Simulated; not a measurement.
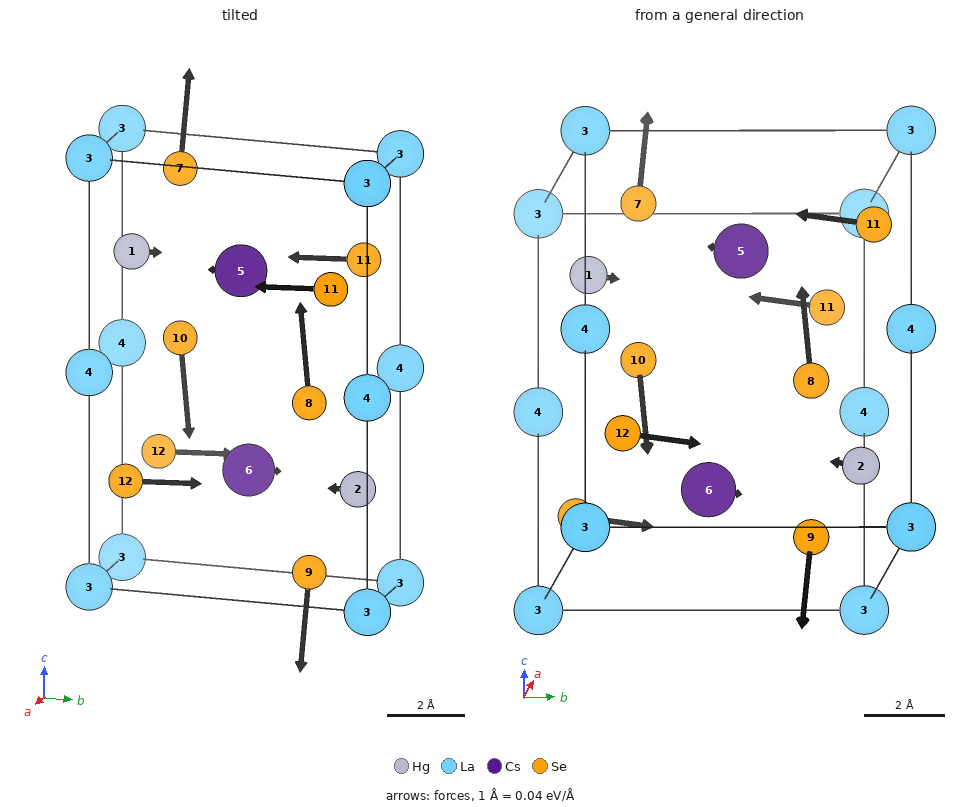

Structure drawing (spheres-only), viewed slightly off an axis and from a general direction. Atoms at the boundary of the simulation cell (the box) are drawn once for each face, edge or corner they touch. The arrows are the computed forces on the atoms.

System: CsLaHgSe$_{3}$. Run with DFT, PAW plane waves, r2SCAN and these settings: wavefunction cutoff 500 eV, a 6×6×3 mesh of k-points, Gaussian smearing of 0.038 eV, no spin polarisation.

Q: Is this an equilibrium geometry?

A: No. The atoms still feel forces of up to about 0.091 eV/Å, above a usual threshold of 0.01 to 0.03 eV/Å.

Q: Where is the maximum force, and how large is it?

A: Se7, Se8, Se9 and Se10, about 0.091 eV/Å.

Provenance: a measured structure from the Crystallography Open Database, scaled to 100.6 % of the listed volume; not relaxed. It went into a calculation with the program.

The run behind this (12 atoms in its input) needed 5 min (wall time) on one thread (processor not recorded). The program was a development build.
